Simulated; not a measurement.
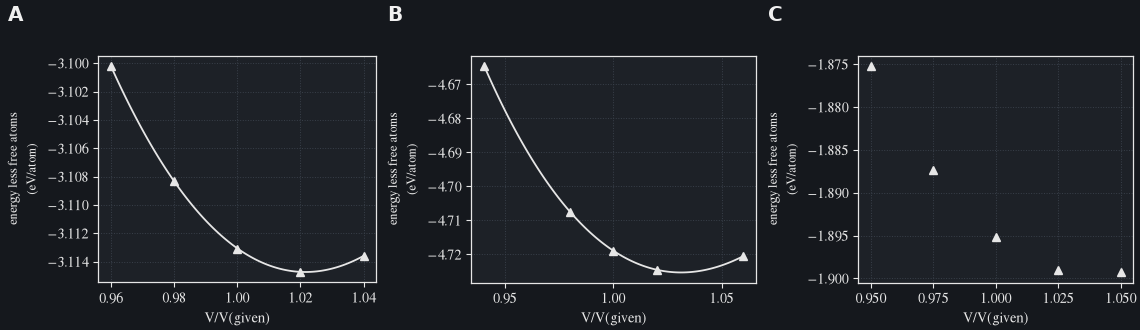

Each panel shows the energy less free atoms against V/V(given) for one of these solids: LuAu, Pm-3m (No. 221), 21.4 Å³/atom; MgTl, Pm-3m (No. 221), 24.0 Å³/atom; YbPb, P4/mmm (No. 123), 28.7 Å³/atom.

Computed with an electronic-structure code: periodic Kohn-Sham DFT of a crystal at fixed atoms, scaled to the stated factor times the given cell; pressure positive in compression, energy less spherical unpolarised free atoms. Level: PBE, no spin-orbit coupling.

Q: Which panel belongs to which solid?

A: A is YbPb (energy less free atoms from −3.1147 eV/atom to −3.1002 eV/atom, V0 29.34 Å³/atom, B0 39.5 GPa); B is LuAu (energy less free atoms from −4.7245 eV/atom to −4.6646 eV/atom, V0 22.05 Å³/atom, B0 95.3 GPa); C is MgTl (energy less free atoms from −1.8993 eV/atom to −1.8752 eV/atom).

For LuAu, limits of the calculation: no spin-orbit coupling on heavy atoms.

For MgTl, limits of the calculation: no spin-orbit coupling on heavy atoms.

For YbPb, limits of the calculation: no spin-orbit coupling on heavy atoms; open f shell, the state may not be the lowest; the atomic fractions, and in a volume scan the shape, are frozen while scaling, which makes layered, chain and framework solids too stiff.

Timing: 15 timed runs behind this (inputs of 2 atoms) took 8.3 to 70 s of wall time each (median 51 s), on one thread (processor not recorded). The program was a development build.
